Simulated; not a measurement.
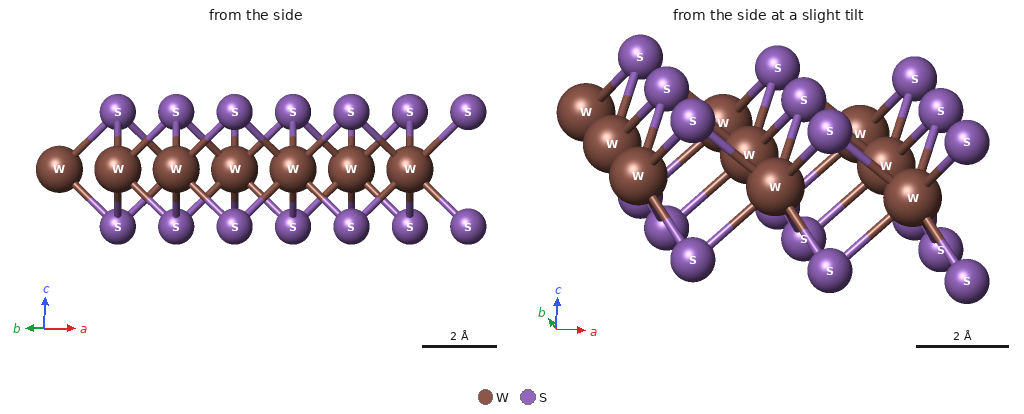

A ball-and-stick picture of a periodic sheet, seen from the side and from the side at a slight tilt. The surface normal points up in side views; the vacuum is left out. 3×3 cells are drawn in the plane, with atoms at the edges repeated.

The cell holds 1 W, 2 S.

How is each face terminated?

Answer. The top face ends in S, the bottom face in S. The two faces are alike.

How far does the slab extend along the normal?

Answer. About 3.1 Å from the lowest to the highest atom.

Name the atomic layers in order from the top face down.

Answer. Three planes: S / W / S.

Describe the coordination and connectivity.

Answer. Each W has six S in a trigonal prismatic arrangement at about 2.4 Å. Each S atom is coordinated by three W in a trigonal pyramidal arrangement at about 2.4 Å. Not all metal-metal contacts are counted. The bonds build WS2 layers parallel to the surface.

It goes back to a structure listed in the Materials Project. The cell was then strained or its atoms displaced on purpose. The atoms were relaxed in a fixed cell with DFT r2SCAN, scalar-relativistic, plane waves, PAW.

Cost: the r2SCAN relaxation behind this (3 atoms in its input) took 5.9 min on one thread of Intel Xeon at 2.5 GHz (Skylake/Cascade Lake), with a peak memory of 0.78 GiB. The command was `dft run input.yaml --threads 1 --pin off --max-ram 2560MiB --backend cpu --events-out ev --progress --plain --runs-dir out`. The host was shared, and the program was a development build.
